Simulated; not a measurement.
# SrCu2As2 (I4/mmm): further runs

The runs below take SrCu2As2 through relaxation of cell and atoms, with PBEsol, RPBE.

All numbers are computed with an electronic-structure code; they aren't measurements. Logs are shortened: lines on timing, memory, paths and dates and some standing lists are left out, and cuts for length are marked.

## Step 1: The structure

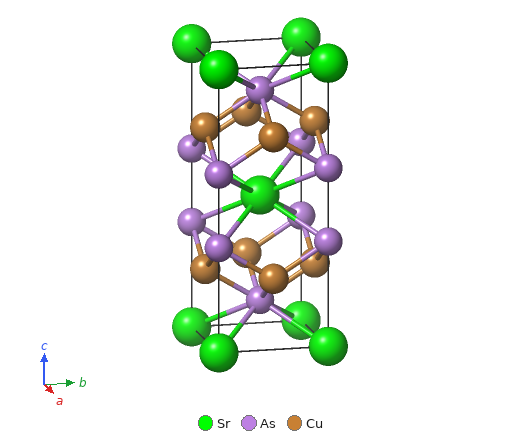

The structure, seen slightly off an axis (strontium green, arsenic purple, copper orange).

The cell is a database's computed one.

## Step 2: Relaxation of cell and atoms, PBEsol

Input file input.yaml:

```yaml
crystal:
  lattice:
    - [-2.0927710512, 2.0927710512, 5.4109301917]
    - [2.0927710512, -2.0927710512, 5.4109301917]
    - [2.0927710512, 2.0927710512, -5.4109301917]
  atoms:
    - { symbol: Sr, position: [0.0, 0.0, 0.0] }
    - { symbol: As, position: [0.37026857, 0.37026857, 0.0] }
    - { symbol: As, position: [0.62973143, 0.62973143, 0.0] }
    - { symbol: Cu, position: [0.75, 0.25, 0.5] }
    - { symbol: Cu, position: [0.25, 0.75, 0.5] }
hamiltonian:
  xc: pbesol
  pseudopotentials: { kind: paw }
kpoints:
  mp_grid: { grid: [7, 7, 7] }
scf:
  occupations: { method: fermi_dirac, width: 0.05 }
output:
  forces: true
  stress: true
  eigenvalues: true
relax:
  f_tol: 0.01
  max_steps: 40
  cell: { stress_tol: 0.05 }
```

Potentials or basis: built-in PAW.

Launch:

```
dft run input.yaml --threads 2 --pin off --max-ram 5632MiB --backend cpu --events-out ev --progress --plain --runs-dir out
```

What it wrote:

```text
Warning: RAYON_NUM_THREADS=2 ignored (pool sized by the plan → 2); use --threads N
basis.fft_grid_basis auto: the FFT boxes are laid along the combinations [[1, 0, 1], [0, 1, 1], [0, 0, 1]] of the cell's own vectors, 4.186, 4.186 and 6.167 Å long. The dense box has 30×30×45 points. Along the cell's own vectors, as sized, it would have 45×45×45, 2.25 times as many. Of the 16 symmetry operations that the crystal satisfies within crystal.symmetry.tolerance (time reversal apart; of a slab, those that keep its plane) the dense box along the cell's own vectors carries 16, and the one as laid loses 12 of those. basis.fft_grid_basis: typed keeps the cell's own vectors: state it where this run's energies or levels are differenced outside the engine with another run's, or held beside a run that keeps those vectors.
Engine: dft, aarch64-unknown-linux-gnu
Pseudopotentials: kind: paw
Pseudopotential: Sr, paw, valence charge 10, recommended cutoff 420 eV (normal), Sr.paw
Pseudopotential: As, paw, valence charge 15, recommended cutoff 420 eV (normal), As.paw
Pseudopotential: Cu, paw, valence charge 19, recommended cutoff 420 eV (normal), Cu.paw
Functional definition: PBEsol
  exchange = pbesol_x
  correlation = pbesol_c
Crystal: 5 atoms, lattice volume = 94.793 Å³
Basis set: ecut = 420 eV, 1831 PW (Γ), FFT grids on a1+a3, a2+a3, a3, exchange–correlation on 60×60×90 points (8 copies of the dense FFT grid, shifted against one another)
Bands: 47, of which v1, the nominal top of the filled ones, is band 39 counted from 1 (38 counted from 0)
Symmetry: 16 space group operations
Space group: I4/mmm (ITA 139), of the structure as read, at distance tolerance 4.6e-5 Å
k-points: 40 of 343
Non-local potential: Sr, projectors of the file, l = 0: 3, l = 1: 2, l = 2: 2
Non-local potential: As, projectors of the file, l = 0: 2, l = 1: 2, l = 2: 3, l = 3: 1
Non-local potential: Cu, projectors of the file, l = 0: 3, l = 1: 2, l = 2: 3, l = 3: 1
PAW form: soft (Blöchl's): semilocal exchange-correlation on the pseudo side does not see the compensation charge
PAW frozen core: Sr, regenerated for the run's functional, and the local potential with it (the file was generated under x = pbe(κ = 0.804, μ = 0.2195149727645171), c = pbe(β = 0.06672455060314922))
PAW frozen core: As, regenerated for the run's functional, and the local potential with it (the file was generated under x = pbe(κ = 0.804, μ = 0.2195149727645171), c = pbe(β = 0.06672455060314922))
PAW frozen core: Cu, regenerated for the run's functional, and the local potential with it (the file was generated under x = pbe(κ = 0.804, μ = 0.2195149727645171), c = pbe(β = 0.06672455060314922))
PAW one-centre angular grid: Sr, 110 points (default); XC on 64 Gauss nodes
PAW one-centre angular grid: As, 590 points (default); XC on 64 Gauss nodes
PAW one-centre angular grid: Cu, 590 points (default); XC on 64 Gauss nodes
Initial density: superposition of atomic densities (neutral atoms: chi_scale 0, normalization atom), corrected by the library's trained network
Initial wavefunctions: pseudopotential atomic-orbital guess
Functional: x = pbesol(κ = 0.804, μ = 0.12345679012345678), c = pbesol(β = 0.046)
SCF iter   1: F=—  HF=-26298.476260 eV  |F-HF|=—  |Δ(HF+E_count)|=         —  Δρ=1.02e-2  dr2=5.60e-2  ethr=1.77e-3  ⟨swp⟩=7.2  Hψ=7838  notcnv=0  defer=18
preconditioner: auto → Kerker (q_TF=auto, 2.641 Å⁻¹)  [metal: Δε(μ)=0.043 eV  Ē_g=9.752 eV  σ=0.050 eV  W_gap=0.21  n_scr=32 (ndim 8)  ℏωp=24.1 eV  f_vac=0.001  D(μ)=2.24/eV (n_scr^D=10)]
SCF iter   2: F=—  HF=-26298.468302 eV  |F-HF|=—  |Δ(HF+E_count)|=   7.96e-3  Δρ=1.53e-3  dr2=2.20e-3  ethr=7.18e-5  ⟨swp⟩=2.0  Hψ=3030  notcnv=0  defer=76
SCF iter   3: F=—  HF=-26298.467728 eV  |F-HF|=—  |Δ(HF+E_count)|=   5.75e-4  Δρ=1.37e-3  dr2=1.63e-3  ethr=2.82e-6  ⟨swp⟩=2.2  Hψ=2583  notcnv=0  defer=76
SCF iter   4: F=—  HF=-26298.467354 eV  |F-HF|=—  |Δ(HF+E_count)|=   3.73e-4  Δρ=3.64e-4  dr2=1.32e-4  ethr=2.09e-6  ⟨swp⟩=2.0  Hψ=2296  notcnv=0  defer=76
SCF iter   5: F=—  HF=-26298.467372 eV  |F-HF|=—  |Δ(HF+E_count)|=   1.74e-5  Δρ=1.40e-4  dr2=3.22e-5  ethr=1.69e-7  ⟨swp⟩=2.0  Hψ=3032  notcnv=0  defer=76
SCF iter   6: F=—  HF=-26298.467359 eV  |F-HF|=—  |Δ(HF+E_count)|=   1.26e-5  Δρ=5.12e-5  dr2=4.49e-6  ethr=4.12e-8  ⟨swp⟩=2.0  Hψ=3040  notcnv=0  defer=76
SCF iter   7: F=—  HF=-26298.467357 eV  |F-HF|=—  |Δ(HF+E_count)|=   2.27e-6  Δρ=2.07e-5  dr2=7.04e-7  ethr=5.75e-9  ⟨swp⟩=2.0  Hψ=3041  notcnv=0  defer=76
[... 72 lines left out ...]
preconditioner: auto → Kerker (q_TF=auto, 2.653 Å⁻¹)  [metal: Δε(μ)=0.017 eV  Ē_g=9.954 eV  σ=0.050 eV  W_gap=0.09  n_scr=32 (ndim 8)  ℏωp=24.4 eV  f_vac=0.000  D(μ)=2.21/eV (n_scr^D=10)]
SCF iter   2: F=—  HF=-26298.491635 eV  |F-HF|=—  |Δ(HF+E_count)|=   9.40e-6  Δρ=6.97e-5  dr2=6.61e-7  ethr=6.70e-10  ⟨swp⟩=3.1  Hψ=4606  notcnv=0
SCF iter   3: F=—  HF=-26298.491639 eV  |F-HF|=—  |Δ(HF+E_count)|=   3.53e-6  Δρ=2.34e-5  dr2=5.41e-8  ethr=6.70e-10  ⟨swp⟩=2.0  Hψ=2114  notcnv=0
SCF iter   4: F=—  HF=-26298.491639 eV  |F-HF|=—  |Δ(HF+E_count)|=   4.35e-7  Δρ=2.56e-6  dr2=6.15e-9  ethr=6.94e-11  ⟨swp⟩=2.0  Hψ=3408  notcnv=0
SCF iter   5: F=—  HF=-26298.491639 eV  |F-HF|=—  |Δ(HF+E_count)|=  9.09e-10  Δρ=1.03e-6  dr2=7.01e-10  ethr=7.89e-12  ⟨swp⟩=2.0  Hψ=3114  notcnv=0
SCF iter   6: F=—  HF=-26298.491639 eV  |F-HF|=—  |Δ(HF+E_count)|=  1.96e-10  Δρ=7.03e-7  dr2=1.14e-10  ethr=1.00e-12  ⟨swp⟩=2.0  Hψ=3435  notcnv=0
SCF iter   7: F=-26298.491639 eV  HF=-26298.491639 eV  |F-HF|=1.82e-11  |Δ(HF+E_count)|=  3.27e-10  Δρ=1.08e-7  dr2=2.35e-11  ethr=1.00e-12  ⟨swp⟩=4.2  Hψ=6401  notcnv=0
SCF 7 converged in 7 iterations: F = -26298.491639 eV  dr2 = 2.35e-11
relax step   7: F+E_penalty+E_count = -26298.49163944 eV  Δ(F+E_penalty+E_count) = +6.666e-4 eV  max|allowed force component| = 3.888e-4 eV/Å  Δτ_max = 0.0000 Å  P = -0.000 GPa  Ω = 92.267 Å³  stress off target by 1.33e-3 GPa  SCF on the basis re-selected at this cell (its energy is not comparable with the rows above)  (7 SCF iters)
basis re-selected at this cell: Δ(F+E_penalty+E_count) = +6.666e-4 eV, ΔP = +0.001 GPa vs the last step (what re-selecting the basis moved, of the pressure what is left beyond the Pulay correction that the steps carried, after the strain that the cell walked since its last selection, with what the two solves' SCF thresholds leave and, on support functions, any second-order correction that the steps lacked; it is no measure of the basis error at this ecutwfc). This SCF's stress stands 1.33e-3 GPa from its target on what of the cell is left free (relax.cell.stress_tol is 5.00e-2 GPa) and its largest allowed force component is 3.89e-4 eV/Å (relax.f_tol is 1.00e-2 eV/Å): within both
SCF converged after 7 iterations
Free energy (F): -26298.491639 eV
Harris-Foulkes:  -26298.491639 eV  (|F-HF|=1.82e-11)
Internal energy: -26298.474676 eV  (E = F + TS)
E sigma→0 (E₀):  -26298.483158 eV
Entropy (-TS):   -0.016964 eV (-3.393 meV/atom)
Fermi energy:    12.539685 eV
--- Per-component energies (eV) ---
  E_band       = -1342.139293
  E_kinetic    = 1055.272194
  E_local      = -15061.092012  (includes V_loc(G=0)·N_el)
  E_nonlocal   = -344.328776
  E_hartree    = 7024.476865
  E_xc         = -508.808490
  E_vxc        = -553.167188  (∫ρ·V_xc dr)
  E_paw        = -9488.357963  (= ΣΔE_a)
  E_vpaw       = -487.778006  (= ΣTr[D̂ρ^β])
  E_aug_tail   = 0.000467  (compensation charges beyond the density's cutoff)
  E_ewald      = -8978.116569
  E_core_change = 2.479609  (= ΣΔE_core)
  E_smearing   = -0.016964  (= −TS)
  E_closure    = -0.000000  (closes the sum)
  Σ components = -26298.491639   (vs F -26298.491639, Δ=0.00e0)
--- Forces (eV/Å), atoms counted from 1 ---
  atom   1  Sr    -0.00000000     0.00000000     0.00000000
  atom   2  As     0.00000000     0.00000000    -0.00038879
  atom   3  As     0.00000000     0.00000000     0.00038879
  atom   4  Cu     0.00000000    -0.00000000     0.00000000
  atom   5  Cu     0.00000000    -0.00000000     0.00000000
  max |Σ_I F_I| component: 3.04e-18 eV/Å
--- Stress (GPa, compression-positive) ---
       -0.000730       0.000000      -0.000000
        0.000000      -0.000730       0.000000
       -0.000000      -0.000000       0.001326
  P = ⅓ Tr σ = -0.0000 GPa (-0.000 kbar)
--- Band table (eV; the first three rows and the last of 40) ---
  k-point 0: bands = ["-100.1154", "-100.1140", "-57.6502", "-57.6502", "-57.6499", "-57.6479", "-57.6391", "-57.6391", "-23.0829", "-23.0592", "-23.0592", "-23.0521", "-23.0507", "-23.0507", "-22.9928", "-22.9925", "-22.9874", "-22.9856", "-22.5254", "-4.6694", "-4.5763", "-4.5763", "-0.2608", "2.1905", "6.3267", "8.2562", "8.2562", "8.5852", "8.6945", "9.0278", "9.0278", "9.5042", "9.6252", "9.7366", "10.1383", "10.4209", "10.4209", "12.7113", "12.7113", "13.0573", "14.6868", "14.7695", "14.9343", "16.8907", "17.0653", "17.7459", "18.5436"]
  k-point 1: bands = ["-100.1152", "-100.1141", "-57.6504", "-57.6497", "-57.6481", "-57.6479", "-57.6414", "-57.6389", "-23.0828", "-23.0600", "-23.0592", "-23.0519", "-23.0508", "-23.0505", "-22.9925", "-22.9922", "-22.9876", "-22.9858", "-22.5209", "-4.6521", "-4.6421", "-4.6106", "0.0245", "2.1414", "6.5585", "7.9311", "8.3234", "8.5223", "8.6600", "8.7980", "9.1489", "9.4722", "9.5870", "9.6422", "9.6915", "10.2329", "10.5153", "11.6334", "11.7347", "14.7141", "14.8500", "15.5637", "16.1630", "16.5775", "17.5983", "17.9741", "18.3991"]
  k-point 2: bands = ["-100.1150", "-100.1144", "-57.6509", "-57.6493", "-57.6485", "-57.6465", "-57.6428", "-57.6385", "-23.0825", "-23.0611", "-23.0593", "-23.0516", "-23.0511", "-23.0501", "-22.9921", "-22.9914", "-22.9889", "-22.9862", "-22.5108", "-4.7348", "-4.6873", "-4.6183", "0.5896", "2.0877", "6.6117", "7.4508", "7.8957", "8.4982", "8.7981", "8.9728", "9.3157", "9.3919", "9.4471", "9.4883", "9.5701", "9.7448", "10.4903", "10.8212", "11.1388", "13.9564", "15.4122", "15.7866", "16.2286", "16.8960", "17.8329", "18.0183", "19.1745"]
  k-point 39: bands = ["-100.1153", "-100.1141", "-57.6498", "-57.6496", "-57.6496", "-57.6480", "-57.6396", "-57.6396", "-23.0833", "-23.0606", "-23.0602", "-23.0516", "-23.0497", "-23.0496", "-22.9933", "-22.9917", "-22.9867", "-22.9865", "-22.5229", "-4.6992", "-4.6341", "-4.5712", "0.8319", "0.8329", "7.3554", "8.1376", "8.2934", "8.5870", "8.6269", "8.7530", "8.8066", "9.3967", "9.6849", "9.9111", "9.9265", "10.7276", "11.3850", "11.4370", "13.2489", "13.3756", "13.4964", "14.7286", "15.5867", "16.3104", "16.3883", "17.3337", "17.8479"]
--- Relaxed structure (6 steps of the walk, 6 accepted, 1 SCFs on fresh bases) ---
  F+E_penalty+E_count = -26298.49163944 eV   max|allowed force component| = 3.888e-4 eV/Å   (the final SCF, on the basis selected at the relaxed cell)
  cell:  # Å, volume = 92.2671 Å³
    - [-2.0536453637595433, 2.0536453637595433, 5.469354500068757]
    - [2.0536453637595433, -2.0536453637595433, 5.469354500068757]
    - [2.0536453637595433, 2.0536453637595433, -5.469354500068757]
  atoms:
    - { symbol: Sr, position: [-1.6029808318704192e-19, -1.602980831870419e-19, 1.3947954652221272e-35] }
    - { symbol: As, position: [0.37071228645257936, 0.37071228645257936, 1.948302743649662e-34] }
    - { symbol: As, position: [0.6292877135474205, 0.6292877135474205, 2.1675992026627957e-34] }
    - { symbol: Cu, position: [0.7500000000000001, 0.24999999999999992, 0.5000000000000001] }
    - { symbol: Cu, position: [0.24999999999999992, 0.7500000000000001, 0.5000000000000001] }
```

Wall time 43 s (2 threads of Arm Neoverse V1, shared host); peak memory 0.48 GiB.

Results:

```yaml
Free_energy: -26298.4916 eV
Relaxed_volume: 18.45 Å³/atom
Relaxed_cell: a = 6.193 Å, b = 6.193 Å, c = 6.193 Å, α = 141.26°, β = 141.26°, γ = 55.94°
Space_group_after_relaxing_to_0.05_Å: I4/mmm (No. 139)
Energy_gained_by_relaxing: 4.9 meV/atom
Ionic_steps: 7
Pressure_after_relaxing: 0.0 GPa
Band_gap_on_the_k_mesh: none (metal or under the smearing width)
```

Step by step:
```csv
step,energy change (eV),largest force (eV/Å),volume (Å³)
1,0.0000,0.0389,94.79
2,-0.0215,0.1140,92.01
3,-0.0236,0.0500,92.09
4,-0.0249,0.0036,92.17
5,-0.0249,0.0150,92.27
6,-0.0249,0.0005,92.27
7,-0.0243,0.0004,92.27
```

Final structure:
```
Sr As Cu
1.0
    -2.05365    2.05365    5.46935
     2.05365   -2.05365    5.46935
     2.05365    2.05365   -5.46935
Sr As Cu
1 2 2
Direct
  0.00000 0.00000 0.00000
  0.37071 0.37071 0.00000
  0.62929 0.62929 0.00000
  0.75000 0.25000 0.50000
  0.25000 0.75000 0.50000
```

Levels at points of the mesh, in eV from the Fermi level:
```
           k point  band 37  band 38  band 39  band 40  band 41  band 42
(0.00, 0.00, 0.00)    -2.12     0.17     0.17     0.52     2.15     2.23
```

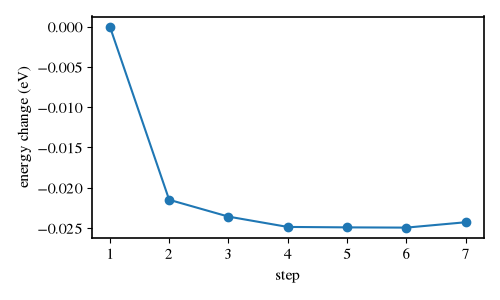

Energy along the run.

Caveat: the plane-wave basis is chosen anew once the cell has moved, so the energies of steps on either side of that aren't comparable; the PAW data sets come from PBE, with cores solved anew for the run's functional, which leaves a small shift of forces and pressure.

## Step 3: Relaxation of cell and atoms, RPBE

Edit input.yaml of step 2 so:

```diff
@@ -12,3 +12,3 @@
 hamiltonian:
-  xc: pbesol
+  xc: rpbe
   pseudopotentials: { kind: paw }
```

Potentials or basis: built-in PAW.

Launch:

```
dft run input.yaml --threads 2 --pin off --max-ram 5632MiB --backend cpu --events-out ev --progress --plain --runs-dir out
```

It took 45 s on 2 threads of Arm Neoverse V1, shared host; peak memory 0.49 GiB.

It converged, with:

```
Free energy                            : -26538.2271 eV
Relaxed volume                         : 20.19 Å³/atom
Relaxed cell                           : a = 6.385 Å, b = 6.385 Å, c = 6.385 Å, α = 141.30°, β = 141.30°, γ = 55.88°
Space group after relaxing (to 0.05 Å) : I4/mmm (No. 139)
Energy gained by relaxing              : 17.3 meV/atom
Ionic steps                            : 7
Pressure after relaxing                : 0.0 GPa
Band gap on the k mesh                 : none (metal or under the smearing width)
```

The path:
| step | energy change (eV) | largest force (eV/Å) | volume (Å³) |
| --- | --- | --- | --- |
| 1 | 0.0000 | 0.2510 | 94.79 |
| 2 | -0.0764 | 0.2002 | 100.33 |
| 3 | -0.0837 | 0.0554 | 100.90 |
| 4 | -0.0848 | 0.0094 | 100.96 |
| 5 | -0.0849 | 0.0042 | 100.94 |
| 6 | -0.0849 | 0.0004 | 100.97 |
| 7 | -0.0865 | 0.0008 | 100.97 |

Final structure:
```
Sr As Cu
1.0
    -2.11547    2.11547    5.64046
     2.11547   -2.11547    5.64046
     2.11547    2.11547   -5.64046
Sr As Cu
1 2 2
Direct
  0.00000 0.00000 0.00000
  0.37010 0.37010 0.00000
  0.62990 0.62990 0.00000
  0.75000 0.25000 0.50000
  0.25000 0.75000 0.50000
```

Levels at points of the mesh, in eV from the Fermi level:
| k point | band 37 | band 38 | band 39 | band 40 | band 41 | band 42 |
| --- | --- | --- | --- | --- | --- | --- |
| (0.00, 0.00, 0.00) | -1.88 | 0.11 | 0.11 | 0.82 | 1.80 | 2.14 |

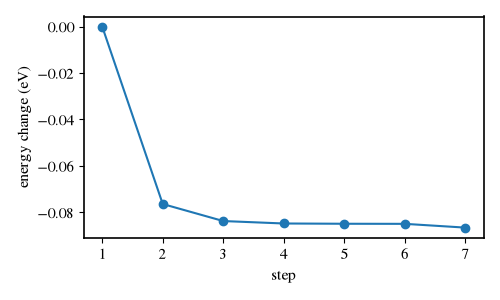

Energy along the run.

Caveat: the plane-wave basis is chosen anew once the cell has moved, so the energies of steps on either side of that aren't comparable; the PAW data sets come from PBE, with cores solved anew for the run's functional, which leaves a small shift of forces and pressure.
